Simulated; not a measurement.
System: MoP, space group P-6m2 (No. 187).

Starting cell:
```
Mo P
1.0
     3.22300    0.00000    0.00000
    -1.61150    2.79120    0.00000
     0.00000    0.00000    3.19100
Mo P
1 1
Direct
  0.00000 0.00000 0.00000
  0.33333 0.66667 0.50000
```

Method: plane-wave DFT, no spin polarisation; energies at scaled volumes of the given cell, shape and fractions fixed, counted from the fit's minimum, third-order Birch-Murnaghan fit. Level: PBE0.

| setting | value |
| --- | --- |
| k mesh | 6×6×6 |
| occupations | Fermi–Dirac |
| smearing width | 0.05 eV |
| potentials | built-in PAW |
| wave cutoff | 420 eV |
| density cutoff | 1680 eV |

Describe the result: the energy and pressure against volume. The volume takes the values 13.49, 13.78, 14.07, 14.35, 14.64, 14.93, 15.21 Å³/atom.

A third-order Birch–Murnaghan fit gives V0 = 14.08 Å³/atom, B0 = 255 GPa and B′ = 4.3. The energy is 21.26 meV/atom at volume 13.49 Å³/atom and 63.24 meV/atom at 15.21 Å³/atom; the lowest computed point is at volume 14.07 Å³/atom (0.01 meV/atom), in a single well. The pressure falls from 11.99 GPa at volume 13.49 Å³/atom to −16.70 GPa at 15.21 Å³/atom, and changes sign near 14.08 Å³/atom.

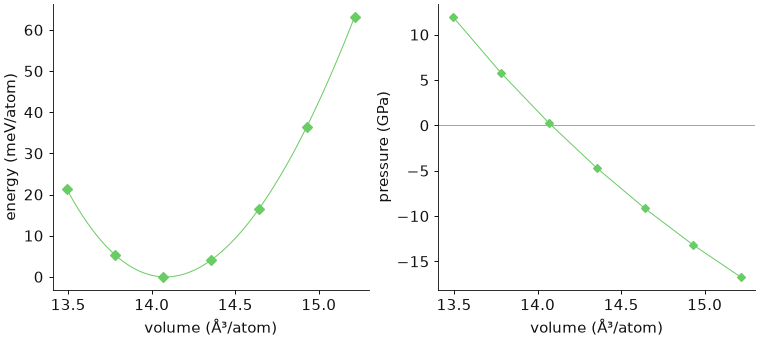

Note: the atomic fractions, and in a volume scan the shape, are frozen while scaling, which makes layered, chain and framework solids too stiff.

Time and hardware: the PBE0 equation of state behind this (2 atoms in its input) took 2.8 min (wall time) on 2 threads of AMD EPYC 7R13 (Zen 3). The host was shared, and the program was a development build.
